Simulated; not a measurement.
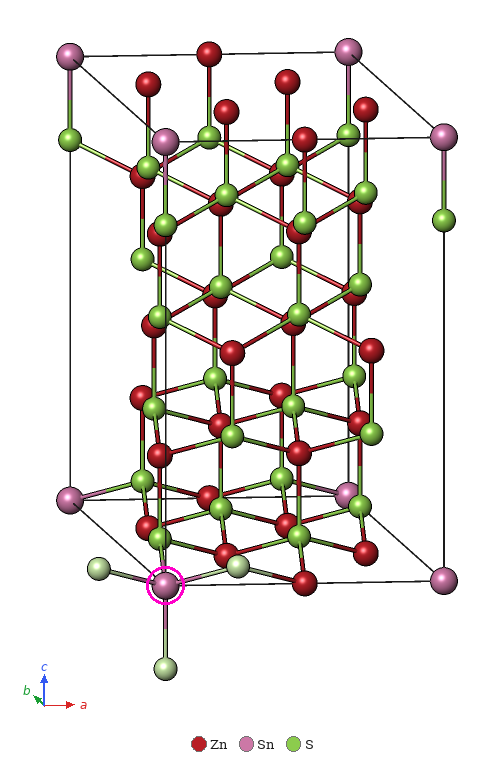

Crystal structure, ball-and-stick style, seen slightly off an axis. The cell (the run's own, in a reduced setting) is drawn as a box. The neighbours of the ringed atom that lie outside the box are added in fainter colours.

Sticks mark S–Sn up to 2.95 Å, S–Zn up to 2.95 Å (cut-off distances).

The composition is Zn23SnS24.

Which atoms are bonded to Zn?

Answer. Four S in a tetrahedral arrangement.

Describe the circled atom and its bonds.

Answer. It is the only tin atom in the cell, bonded to four S in a tetrahedral arrangement.

What is the topology of the bonding, in broad terms?

Answer. The bonds build a three-dimensional framework.

The initial geometry was a structure as deposited in the Crystallography Open Database, repeated into a supercell with a point defect put in. Earlier steps of the study may have refined or changed the cell and positions. It was the input of a calculation with the program.

At this level of theory the cell isn't at rest (compressed, at 4 GPa and force components up to 3.5 eV/Å), so its distances can differ from those at equilibrium, the more so the softer the solid.

A run of the calculation behind this (48 atoms in its input) took 2.6 min of wall time on 4 threads of Arm Neoverse V1, with a peak memory of 5 GiB. The command was `dft run input.yaml --threads 4 --pin off --max-ram 8192MiB --backend cpu --events-out ev --progress --plain --runs-dir out`. The host was shared, so the time is rough. The program was a development build.
